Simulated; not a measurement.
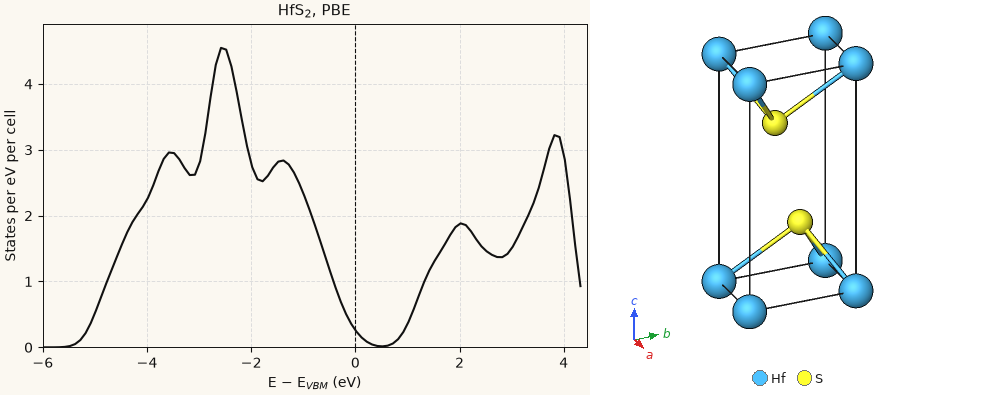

What does this figure show?

Density of states of CdI2-type HfS$_{2}$, space group P-3m1, 3 atoms in the cell, relaxed with r2SCAN+rVV10 (a = 3.630 Å, c = 5.879 Å (hexagonal axes)), beside the structure. Computed with an electronic-structure code: PBE, built-in PAW set, no spin polarisation, no spin-orbit coupling, 12×12×4 k mesh, 420 eV cutoff. Energies are counted from the top of the valence band. The DOS curve is built from the levels of the k mesh with Gaussians 0.55 eV wide, which also blur the band edges; ripples of that width can come from the mesh.

There is a gap; over the k points computed it is 1.03 eV (indirect; the smallest direct gap on the k mesh is 1.89 eV). Within the window shown, the tallest peak of the filled states lies 2.6 eV under the valence-band top, at about 4.5 states per eV and cell.

Spin-orbit coupling is left out, which matters for Hf. LDA, GGA and most meta-GGA functionals understate gaps.

The PBE band structure behind this (3 atoms in its input) took 6.4 s (wall time) on 2 threads of Arm Neoverse V1. Launch command: `dft run input.yaml --threads 2 --pin off --max-ram 2211MiB --backend cpu --events-out ev --progress --plain --runs-dir out`. The host was shared, and the program was a development build.
